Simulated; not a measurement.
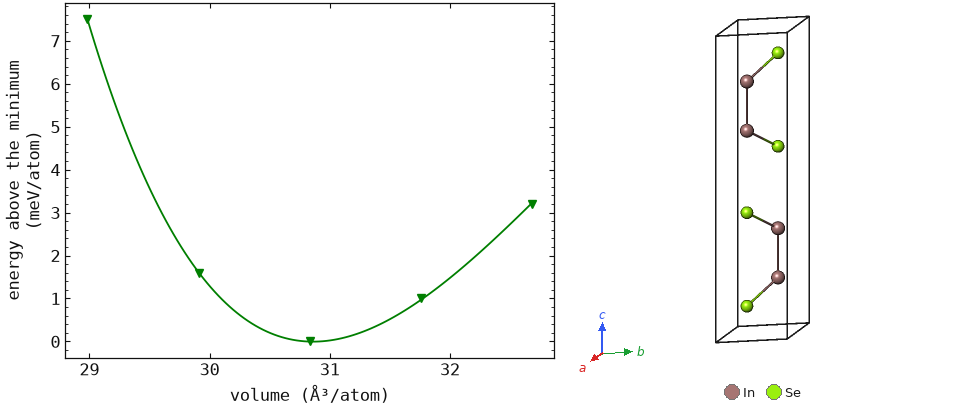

The picture above shows the energy above the minimum against volume for InSe, space group P6_3/mmc (No. 194). The conventional cell is drawn beside the plot.

Structure:
```cif
data_structure
_symmetry_space_group_name_H-M 'P 1'
_symmetry_Int_Tables_number 1
_cell_length_a 4.0433
_cell_length_b 4.0433
_cell_length_c 17.4230
_cell_angle_alpha 90.000
_cell_angle_beta 90.000
_cell_angle_gamma 120.000
_cell_volume 246.67
loop_
_atom_site_label
_atom_site_type_symbol
_atom_site_fract_x
_atom_site_fract_y
_atom_site_fract_z
_atom_site_occupancy
In1 In 0.33333 0.66667 0.16972 1
In2 In 0.66667 0.33333 0.66972 1
In3 In 0.33333 0.66667 0.33028 1
In4 In 0.66667 0.33333 0.83028 1
Se1 Se 0.33333 0.66667 0.59750 1
Se2 Se 0.66667 0.33333 0.09750 1
Se3 Se 0.33333 0.66667 0.90250 1
Se4 Se 0.66667 0.33333 0.40250 1
```

Method: third-order Birch-Murnaghan fit to density functional energies at scaled volumes of the given relaxed cell, shape and atoms relaxed at each volume (as far as symmetry leaves them free); energies count from the fitted minimum; plane waves with PAW datasets, Γ-centred k mesh. Level: r2SCAN, no spin polarisation.

- wave cutoff: 500 eV
- k mesh: 12×12×2
- occupations: Gaussian
- smearing width: 0.02 eV

> Give the fitted equation-of-state parameters.

A third-order Birch–Murnaghan fit gives V0 = 30.86 Å³/atom, B0 = 14.5 GPa.

Keep in mind: pressure derivative unusual.

Wall times with 8 atoms in the input, where recorded: r2SCAN cell relaxation, 2.9 min; r2SCAN fixed-volume relaxation (4 runs), 3.5 to 3.9 min each. They ran on 2 threads of Arm Neoverse V2. Launch command: `dft run input.yaml --threads 2 --pin off --max-ram 5120MiB --backend cpu --events-out ev --progress --plain --runs-dir out`. Each time covers all that its run computed. The hosts were shared with other jobs. The program was a development build.
